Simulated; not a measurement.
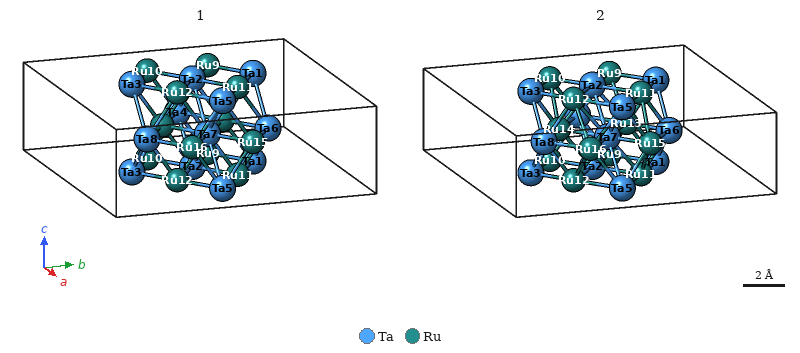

Two geometries of a wire of composition TaRu, drawn at one scale. One is the start of a relaxation, the other its converged end. The picture is a ball-and-stick view of the cell of the calculation, with the vacuum cut short, seen slightly off an axis.

The calculation used DFT PBEsol, scalar-relativistic, plane waves, PAW. Settings: plane-wave cutoff 420 eV; k-point mesh 1 × 1 × 12; occupations gaussian; smearing width 0.05 eV; no spin polarisation; cell relaxed at fixed a, b, alpha, beta, gamma; force threshold 0.02 eV/Å; at most 45 steps.

> Which of the two is the end point?

Structure 2 is the relaxed one. Case: wire along [1 1 0], 16 atoms a period. After 9 accepted moves (10 points after the start) the energy has fallen by 3.800 eV per cell of the calculation. The largest force component goes from 2.5 to 0.01 eV/Å. At 1 point the geometry stayed and the basis and grid were re-selected for the new cell (energy shift of 5.3 meV per cell of the calculation at most each time). The largest moves relative to the centre of the atoms, 0.32 Å, are those of Ru9, Ru10, Ru15 and Ru16. Largest moves by element: Ru 0.32 Å, Ta 0.17 Å. Along the periodic axis the drawn cell goes c 4.440 → 4.124 Å (−7.1 %). Some distances before and after: Ru10–Ru14 3.140 → 2.838 Å, Ta1–Ta6 3.140 → 2.840 Å, Ta2–Ru10 2.719 → 2.448 Å, Ta1–Ru11 2.719 → 2.537 Å. Bond angles that change, for instance: Ta6–Ru15–Ta7 70.5° → 79.0°, Ta5–Ru15–Ta6 109.5° → 117.7°, Ru14–Ta8–Ru16 109.5° → 104.1°.

Time and hardware: the PBEsol cell relaxation behind this (16 atoms in its input) needed 2 min (wall time) on 4 threads of AMD EPYC 9R45 (Zen 5), with a peak memory of 3.4 GiB. The command was `dft run input.yaml --threads 4 --pin off --max-ram 11264MiB --backend cpu --events-out ev --progress --plain --runs-dir out`. The host was shared with other jobs. The program was a development build.
